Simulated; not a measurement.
System: SiNi, space group Pnma (No. 62).

The given structure:
```xyz
8
Lattice="5.1541 0.0000 0.0000 0.0000 3.3755 0.0000 0.0000 0.0000 5.6197" Properties=species:S:1:pos:R:3 pbc="T T T"
Si    1.6557    2.5316    0.4725
Si    0.9213    0.8439    3.2824
Si    4.2328    2.5316    2.3374
Si    3.4984    0.8439    5.1472
Ni    0.0424    0.8439    1.0592
Ni    2.5347    2.5316    3.8691
Ni    2.6194    0.8439    1.7506
Ni    5.1117    2.5316    4.5605
```

Computed with an electronic-structure code: all atoms of one element of a crystal moved along a line, all else fixed, by plane-wave density functional theory with PAW datasets, free energies less that of the undisturbed cell, pressure positive in compression; scalar-relativistic. Level: PBE, no spin polarisation.

```csv
setting,value
wave cutoff,420 eV
k mesh,8×12×8
occupations,Gaussian
smearing width,0.15 eV
k shift,"(0, 0, 0) (mesh steps)"
start,relaxed
moved element,Ni
direction,"(0, 0, 1) (Cartesian unit vector)"
```

Predict the energy change, force along the direction (sum over moved atoms) and pressure against displacement. The displacement takes the values −0.300, −0.150, 0.000, 0.225 Å.

The energy rises on both sides of the starting structure, which is therefore the lowest of these points. The energy change is 1.40 eV/cell at displacement −0.300 Å and 0.78 eV/cell at 0.225 Å; the lowest computed point is at displacement 0.000 Å (0.00 eV/cell), and no other minimum shows. The force along the direction (sum over moved atoms) falls from 9.7 eV/Å at displacement −0.300 Å to −7.0 eV/Å at 0.225 Å, and changes sign near 0.00 Å. The pressure goes from 7.040 GPa at displacement −0.300 Å to 3.951 GPa at 0.225 Å, not monotonically, with a low of 0.011 GPa at 0.000 Å.

```
displacement (Å)  energy change (eV/cell)  force along the direction (sum over moved atoms) (eV/Å)  pressure (GPa)
          -0.300                     1.40                                                      9.7           7.040
          -0.150                     0.34                                                      4.6           1.758
           0.000                     0.00                                                      0.0           0.011
           0.225                     0.78                                                     -7.0           3.951
```

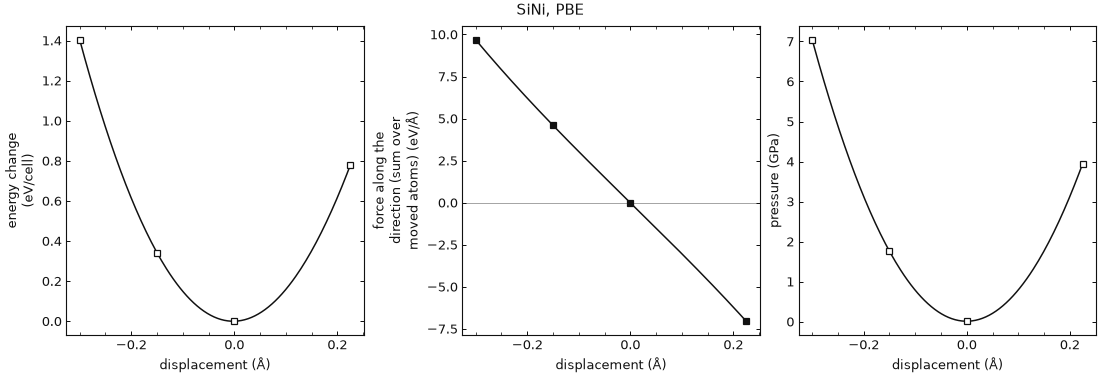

Limits of the calculation: no spin polarisation, a magnetic state may lie lower.

Run times: 4 of the runs behind this (PBE single point; inputs of 8 atoms) needed 37 to 81 s of wall time each, on 2 threads of Arm Neoverse V2 or Intel Xeon at 2.5 GHz (Skylake/Cascade Lake). Launch command: `dft run input.yaml --threads 2 --pin off --max-ram 5120MiB --backend cpu --events-out ev --progress --plain --runs-dir out`. The hosts were shared, and the program was a development build.
